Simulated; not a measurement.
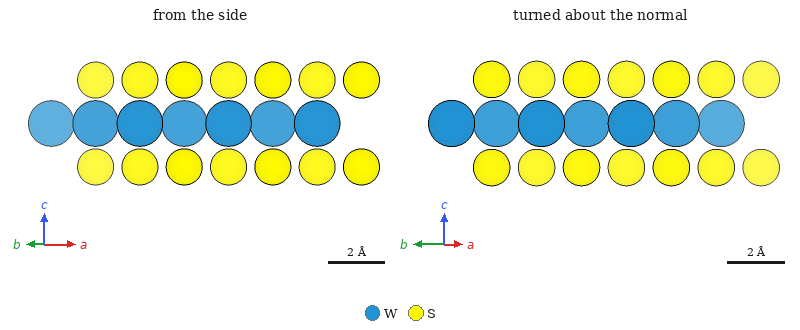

A spheres-only picture of a periodic sheet, seen from the side and turned about the normal. The surface normal points up in side views; the vacuum is left out. 3×3 cells are drawn in the plane, with atoms at the edges repeated.

The cell holds 1 W, 2 S.

**Name the terminations.**

The top face ends in S, the bottom face in S. The two faces are alike.

**How far apart are the outermost atoms along the normal?**

About 3.1 Å from the lowest to the highest atom.

**What is the stacking of atomic planes, top to bottom?**

Three planes: S / W / S.

The starting point was a structure listed in the Materials Project. The cell was then strained or its atoms displaced on purpose. It was the input of a calculation with the program.

At this level of theory the run's own cell isn't at rest (force components up to 4.1 eV/Å), so its distances can differ from those at equilibrium, the more so the softer the solid.

The r2SCAN single point behind this (3 atoms in its input) took 11 s of wall time on 2 threads of Intel Xeon 6975P-C (Granite Rapids), with a peak memory of 0.77 GiB. The host was shared, and the program was a development build.
